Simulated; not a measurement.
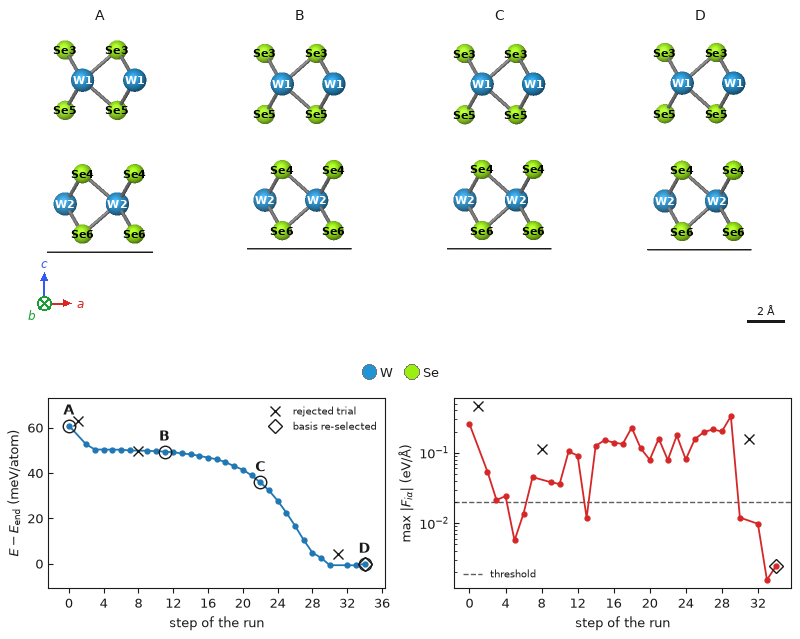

Frames of a relaxation of a crystal of WSe₂ (set up in P-3m1), marked on the history of the run. Style: ball-and-stick. Shown: the 2 × 2 repeat of the cell, outlined in the plane, without the vacuum, along the b axis.

The calculation used an electronic-structure code, DFT PBE+D3(BJ), scalar-relativistic, plane waves, PAW. Set-up: plane-wave cutoff 420 eV; k-point mesh 12 × 12 × 1; occupations gaussian; smearing width 0.02 eV; no spin polarisation; cell and atoms relaxed; force threshold 0.02 eV/Å; at most 70 steps.

### What happens along the run?

The energy falls by 61.0 meV per atom in 30 accepted moves (34 points after the start). Largest force component: 0.26 eV/Å at the start, 0.0024 eV/Å at the end. The line search rejected the trial steps at points 1, 8, 31 of the run, counted from 0. At 1 point the geometry stayed and the basis and grid were re-selected for the new cell (energy shift of 0.7 meV per atom at most each time). The largest moves relative to the cell and the layer's centre, 0.18 Å, are those of Se4 and Se5. Se4 goes along the normal (+c). Largest moves by element: Se 0.18 Å, W 0.16 Å. In the plane the drawn cell goes a 6.636 → 6.557 Å (−1.2 %), b 6.636 → 6.557 Å (−1.2 %). The space group, which depends on the tolerance, stays P-3m1 (No. 164). Cost: 4.5 min on 2 threads of Arm Neoverse V1, with other jobs on the host, peak memory 0.61 GiB. Energy changes below include the shifts from bases selected anew. From step 0 to 11: Se atoms move most (0.23 Å), energy −11.5 meV per atom. From step 11 to 22: energy −13.5 meV per atom. From step 22 to 34: W and Se atoms move most (0.05 Å), energy −36.0 meV per atom.

```
step  E − E(0), meV/atom  largest force component, eV/Å                      note
   0                0.00                         0.2563                          
   1                2.08                         0.4550                  rejected
   2               -8.33                         0.0538                          
   3              -10.55                         0.0214                          
   4              -10.57                         0.0242                          
   5              -10.60                         0.0057                          
   6              -10.65                         0.0137                          
   7              -10.96                         0.0451                          
   8              -11.10                         0.1132                  rejected
   9              -11.12                         0.0383                          
  10              -11.27                         0.0359                          
  11              -11.49                         0.1043                          
  13              -12.26                         0.0119                          
  14              -12.66                         0.1251                          
  15              -13.35                         0.1512                          
  16              -14.13                         0.1396                          
  18              -16.10                         0.2271                          
  19              -17.89                         0.1156                          
  20              -19.45                         0.0796                          
  21              -21.96                         0.1593                          
  23              -28.57                         0.1759                          
  24              -33.11                         0.0804                          
  25              -38.36                         0.1562                          
  26              -44.18                         0.1960                          
  28              -56.00                         0.2005                          
  29              -58.35                         0.3300                          
  30              -61.57                         0.0120                          
  31              -56.64                         0.1551                  rejected
  33              -61.64                         0.0016                          
  34              -60.97                         0.0024  same geometry, new basis
```
